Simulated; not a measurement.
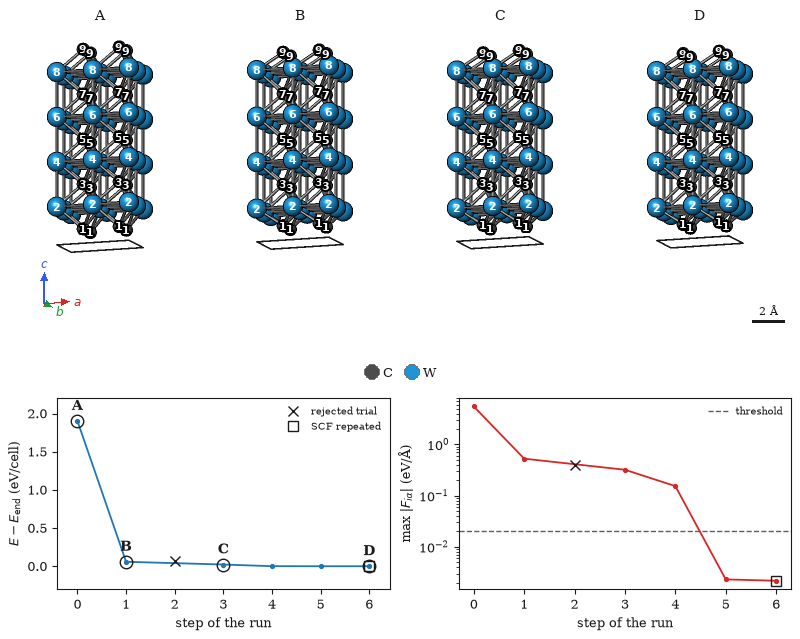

Frames of a relaxation of a slab of composition W4C5 (cut from the P-6m2 phase), marked on the history of the run. The picture is a ball-and-stick view of the 2 × 2 repeat of the cell, outlined in the plane, without the vacuum, seen from a free direction.

The slab is the (0 0 1) face of WC.

Theory: DFT PBE, scalar-relativistic, plane waves, PAW. (plane-wave cutoff 420 eV; k-point mesh 12 × 12 × 1; occupations gaussian; smearing width 0.1 eV; no spin polarisation; dipole correction; atoms relaxed in a fixed cell; force threshold 0.02 eV/Å; at most 60 steps)

Question: What happens along the run?

Answer: The energy falls by 1.902 eV per cell of the calculation in 4 accepted moves (6 points after the start). The largest force component goes from 5.5 to 0.0022 eV/Å. The line search rejected the trial step at point 2 of the run, counted from 0. 1 step only repeated the SCF at the same geometry. The largest moves relative to the structure's centre, 0.27 Å, are those of C1 and C9. C9 goes along the normal (−c). By element the largest moves are C 0.27 Å, W 0.06 Å. The cell doesn't change. Some distances before and after: C1–W2 2.207 → 2.009 Å, C7–W8 2.207 → 2.267 Å, W2–W4 2.847 → 2.902 Å, C3–W4 2.207 → 2.184 Å. Among the angles between lasting bonds that change: W8–C9–W8 82.9° → 93.3°, W2–C3–W2 82.9° → 80.2°. From step 0 to 1: C atoms move most (0.19 Å), energy −1.844 eV per cell of the calculation. From step 1 to 3: C atoms move most (0.06 Å), energy −35.7 meV per cell of the calculation. From step 3 to 6: C atoms move most (0.05 Å), energy −22.4 meV per cell of the calculation.

```csv
step,"E − E(0), meV/atom","largest force component, eV/Å",note
0,0.00,5.5109,
1,-204.87,0.5268,
2,-204.32,0.3970,rejected
3,-208.84,0.3198,
4,-211.26,0.1532,
5,-211.33,0.0023,
6,-211.33,0.0022,"same geometry, SCF repeated"
```

A run of the PBE relaxation behind this (9 atoms in its input) took 62 s on 2 threads of Intel Xeon Platinum 8488C (Sapphire Rapids), with a peak memory of 0.56 GiB. Launch command: `dft run input.yaml --threads 2 --pin off --max-ram 5632MiB --backend cpu --events-out ev --progress --plain --runs-dir out`. The host was shared, and the program was a development build.
